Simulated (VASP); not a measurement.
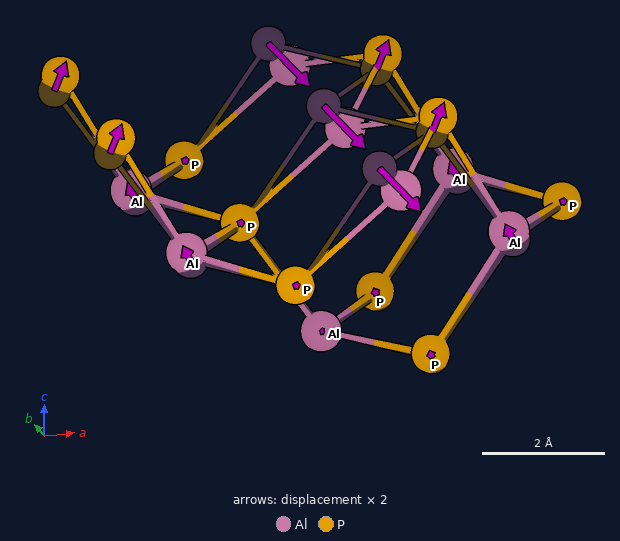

This is a relaxation of a slab of composition AlP. The starting structure is drawn faded, the final one solid; purple arrows show the displacements, 2 times their true length.

A ball-and-stick model of the atoms within 5.0 Å of the atom that moves most (axes of the cell of the calculation, outlined in the plane, without the vacuum (origin shifted)), seen slightly off an axis.

The run lets the atoms move in a fixed cell.

Method: VASP, Kohn-Sham DFT of a periodic cell, PBEsol, VASP PAW PBE potentials, recommended.

Input file:
```
ALGO = Normal
DIPOL = 0.5 0.5 0.500
EDIFF = 1E-7
EDIFFG = -0.015
ENCUT = 520
GGA = PS
IBRION = 2
IDIPOL = 3
ISIF = 2
ISMEAR = 0
KPAR = 8
LASPH = T
LCHARG = F
LDIPOL = T
LREAL = F
LWAVE = F
NELM = 80
NSW = 100
PREC = Accurate
SIGMA = 0.05
```

Launched with:
```bash
cat potpaw_PBE.64/Al/POTCAR potpaw_PBE.64/P/POTCAR > POTCAR
mpirun -np 8 vasp_std > vasp.out
```

Describe the change and its energy.

The largest moves relative to the structure's centre, 0.54 Å, are those of Al atoms. By element the largest moves are Al 0.54 Å, P 0.28 Å. The lattice vectors keep their values. Near-neighbour distances that change, for instance: Al–P 2.360 → 2.317 Å, Al–P 2.360 → 2.397 Å, Al–P 2.360 → 2.372 Å. Among the angles between lasting bonds that change: Al–P–Al 109.5° → 89.7°, Al–P–Al 109.5° → 94.7°, P–Al–P 109.5° → 123.2°. Over 26 geometry steps the energy falls by 1.390 eV per cell of the calculation. Largest force component: 1.4 eV/Å at the start, 0.011 eV/Å at the end.

The PBEsol relaxation behind this (24 atoms in its input) took 53 min on 8 MPI ranks of Intel Xeon Platinum 8559C (Emerald Rapids). The host was shared with other jobs, which can slow a run.
